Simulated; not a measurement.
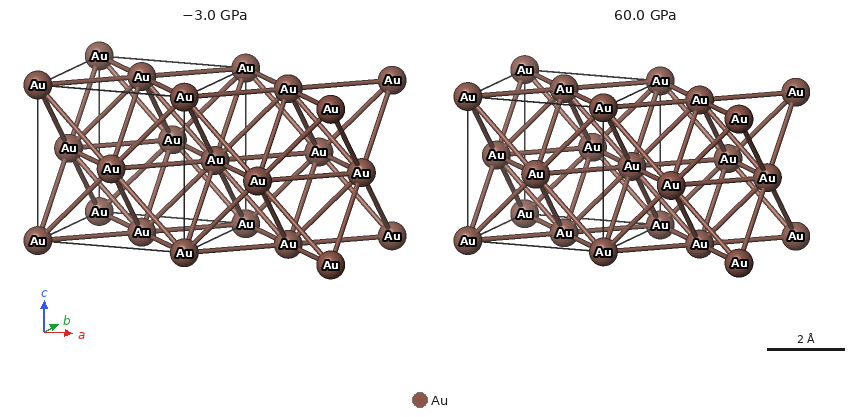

A crystal of Au (set up in Fm-3m), relaxed (cell and atoms) at several target pressures. The picture shows the first and the last member. The picture is a ball-and-stick view of the conventional cell (4 times the calculation's cell), repeated 2 × 1 × 1 with one cell outlined, seen slightly off an axis. Lengths and directions refer to the drawn axes.

Computed with an electronic-structure code: DFT r2SCAN, scalar-relativistic, plane waves, PAW. Set-up: plane-wave cutoff 500 eV; k-point mesh 18 × 18 × 18; occupations gaussian; smearing width 0.1 eV; no spin polarisation; cell and atoms relaxed; force threshold 0.008 eV/Å.

```csv
pressure (GPa),volume (Å³/atom),a (Å)
−3.0,17.906,4.153
0.0,17.539,4.124
3.0,17.220,4.099
8.0,16.766,4.063
15.0,16.239,4.020
30.0,?,?
60.0,14.205,3.844
```

Estimate the missing row from the others, and compare with the calculation.

Murnaghan's form V = V₀(1 + B′P/B₀)^(−1/B′), with V₀ = 17.539 Å³ from the row at zero pressure, fits the other rows with B₀ = 157 GPa and B′ = 5.16 (largest miss 0.011 Å³). At 30.0 GPa it gives 17.539 × (1 + 5.16 × 30.0/157)^(−1/5.16) = 15.355 Å³ per atom. The calculation gives 15.375 Å³/atom (a = 3.947 Å). The estimate is 0.020 Å³/atom too low. From the first member to the last: Au–Au 2.937 → 2.718 Å.

The whole series:

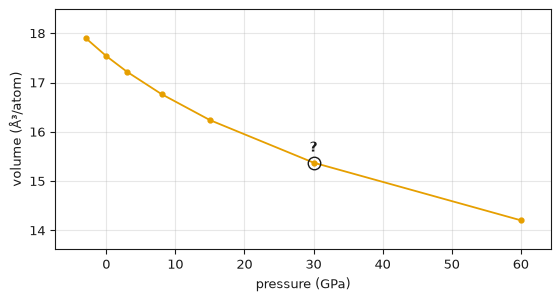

Whether another phase lies lower wasn't checked.

Time and hardware: 7 of the runs behind this took 41 to 67 s of wall time each (median 50 s), on one thread of Intel Xeon at 2.5 GHz (Skylake/Cascade Lake). For example: r2SCAN cell relaxation, 67 s. Launch command: `dft run input.yaml --threads 1 --pin off --max-ram 2560MiB --backend cpu --events-out ev --progress --plain --runs-dir out`. The hosts were shared, and the program was a development build.
